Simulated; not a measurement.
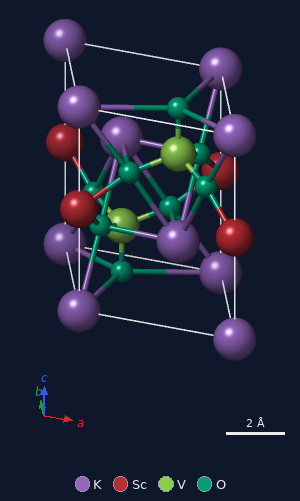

Starting frame of a dynamics run of a 14-atom cell of K₃ScV₂O₈ (set up in P-3m1). The picture is a ball-and-stick view of the simulation cell, seen from a free direction. Bonds to atoms that aren't drawn are left out.

Theory: DFT PBEsol, scalar-relativistic, plane waves, PAW.

Input
```yaml
accuracy: low
crystal:
  lattice:
    - [5.950601, 0.0, 0.0]
    - [-2.9753, 5.153371, 0.0]
    - [0.0, 0.0, 7.636598]
  atoms:
    - { symbol: K, position: [0.3333333, 0.6666667, 0.676461] }
    - { symbol: K, position: [0.6666667, 0.3333333, 0.323539] }
    - { symbol: K, position: [0.0, 0.0, 0.0] }
    - { symbol: Sc, position: [0.0, 0.0, 0.5] }
    - { symbol: V, position: [0.3333333, 0.6666667, 0.246195], spin: 1.5 }
    - { symbol: V, position: [0.6666667, 0.3333333, 0.753805], spin: 1.5 }
    - { symbol: O, position: [0.3333333, 0.6666667, 0.021692] }
    - { symbol: O, position: [0.6666667, 0.3333333, 0.978308] }
    - { symbol: O, position: [0.169552, 0.830448, 0.330209] }
    - { symbol: O, position: [0.830448, 0.169552, 0.669791] }
    - { symbol: O, position: [0.169552, 0.339104, 0.330209] }
    - { symbol: O, position: [0.830448, 0.660896, 0.669791] }
    - { symbol: O, position: [0.660896, 0.830448, 0.330209] }
    - { symbol: O, position: [0.339104, 0.169552, 0.669791] }
magnetization:
  spin_polarized: true
basis:
  ecutwfc: 420.0
kpoints:
  mp_grid: { grid: [2, 2, 1] }
hamiltonian:
  xc: pbesol
scf:
  occupations: { method: fermi_dirac, width: 0.05 }
  lower_state_search: "off"
  max_iter: 94
md:
  timestep: 4
  n_steps: 130
  ensemble: nvt_nose_hoover
  temperature: 500.0
  initial_velocities: maxwell_boltzmann
  seed: 423534
  nose_hoover: { tau: 50.0, chain_length: 3 }
```

Command:
```bash
dft run input.yaml --threads 1 --pin off --max-ram 3072MiB --backend cpu --events-out ev --progress --plain --runs-dir out
```

What does the trajectory do?

Answer. The mean temperature in the second half is 478 K (standard deviation 104 K). The potential energy still changes at the end, so equilibrium isn't shown. The potential energy in the second half lies on average 6.4 meV per atom above the first frame. Root-mean-square distances from the starting positions over the second half, with the common drift of all atoms taken out: K 0.43 Å, O 0.36 Å, V 0.26 Å, Sc 0.08 Å. Against the typical shortest distance between atoms in the first frame, about 1.8 Å these are large excursions, but over 520 fs one can't yet tell strong vibration from the start of diffusion. The time step of 4 fs is long for the fastest vibrations here (lightest element oxygen).

Along the run (each row but the first and the last is the mean over the interval that it begins):

```
time (fs)  potential energy (meV/atom)  T (K)
      0.0                          0.0    500
     52.0                         12.2    544
    104.0                         31.0    631
    156.0                         40.5    513
    208.0                         25.8    427
    260.0                         -2.7    434
    312.0                          0.6    423
    364.0                          5.3    533
    416.0                          8.6    624
    468.0                         19.4    388
    520.0                         14.0    334
```

The paths of the atoms:

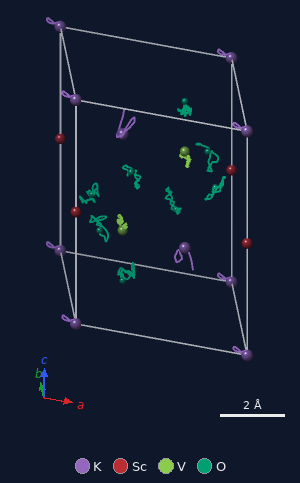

Limits of the set-up: the program's low-accuracy preset was used.

The run took 22 min on 1 thread of Arm Neoverse V1, with other jobs on the host, peak memory 0.67 GiB.
